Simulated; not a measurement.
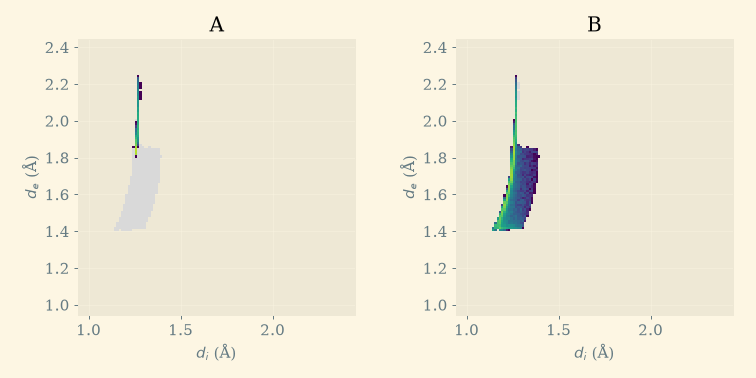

Fingerprint plots of the Hirshfeld surface computed for one O$_{2}$ unit (covalently bonded non-metal atoms) in SrO$_{2}$ (I4/mmm, No. 139), each panel colouring one kind of contact over the whole plot in grey. The kinds are O···O, O···Sr, in shuffled order.

The surface is where the fragment's share of the procrystal density (the sum of the densities of spherically averaged neutral Hartree-Fock atoms) equals one half. d_i and d_e are the distances from the surface to the nearest nucleus inside and outside. From Rb on the atoms have core potentials, so only their outer electrons count.

The cell is taken from coordinates from a relaxation at fixed volume with DFT r2SCAN, scalar-relativistic, plane waves, PAW.

```yaml
crystal:
  lattice:
    - [3.50866, 0.00000, 0.00000]
    - [0.00000, 3.50866, 0.00000]
    - [0.00000, 0.00000, 6.58235]
  atoms:
    - { symbol: Sr, position: [0.00000, 0.00000, 0.00000] }
    - { symbol: O, position: [0.00000, 0.00000, 0.38733] }
    - { symbol: O, position: [0.50000, 0.50000, 0.11267] }
    - { symbol: Sr, position: [0.50000, 0.50000, 0.50000] }
    - { symbol: O, position: [0.50000, 0.50000, 0.88733] }
    - { symbol: O, position: [0.00000, 0.00000, 0.61267] }
```

Question: Which panel shows which contact, and what share of the surface does each take?

Answer: A: O···O, 16 % of the area, smallest d_i + d_e about 3.1 Å. B: O···Sr, 84 % of the area, smallest d_i + d_e about 2.6 Å.

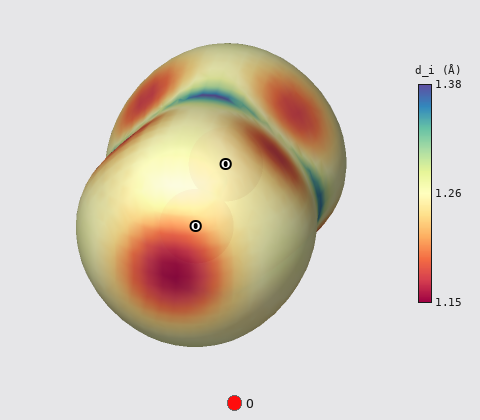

Hirshfeld surface computed for one O$_{2}$ unit (covalently bonded non-metal atoms) in SrO2 in space group I4/mmm, coloured by d_i.

The r2SCAN fixed-volume relaxation behind this (3 atoms in its input) needed 40 s on one thread (processor not recorded). Command: `dft run input.yaml --threads 1 --pin off --max-ram 2560MiB --backend cpu --events-out ev --progress --plain --runs-dir out`. The program was a development build.
